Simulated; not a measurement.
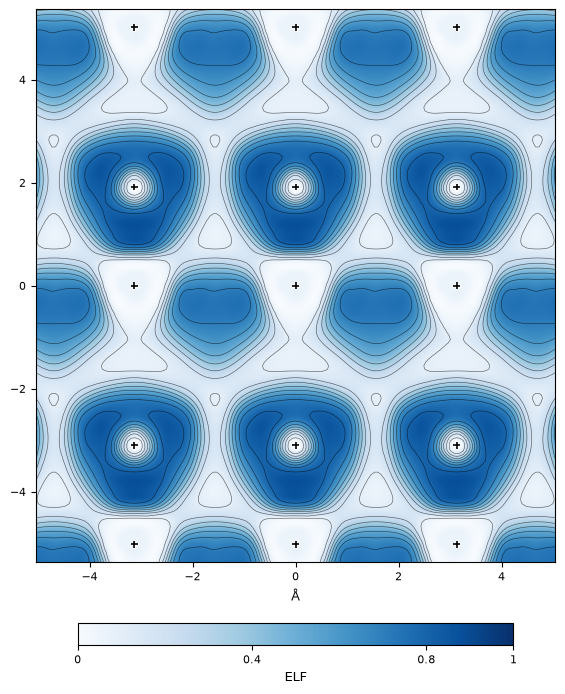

The electron localisation function on a plane through atoms (crosses mark nuclei in the plane).

Level of theory: DFT PBE, scalar-relativistic, plane waves, PAW.

Candidates:
A. Be2Zn5CdHg4Te12, a = 8.84 Å, b = 8.84 Å, c = 10.94 Å, α = 89.53°, β = 89.59°, γ = 60.77°. Space group P1; a generated structure, not necessarily the stable one.
B. AlN, a = 3.13 Å, b = 3.13 Å, c = 5.02 Å, α = 90.00°, β = 90.00°, γ = 120.00°. Space group P6₃mc.

Which candidate gave the map?

Answer. Candidate B: AlN on the (100) plane of the conventional cell, which holds Al and N. Al–N (1.91 Å): the ELF peaks at about 0.90 in the valence shell of N, 0.7 Å from its nucleus, and is about 0.85 at the midpoint.

Wall time of the runs: PBE cell relaxation (4 atoms), 22 s on one thread; PBE single point (24 atoms), 6.4 min on 4 threads. They ran on Arm Neoverse V2. Each time covers all that its run computed. The hosts were shared, and the program was a development build.
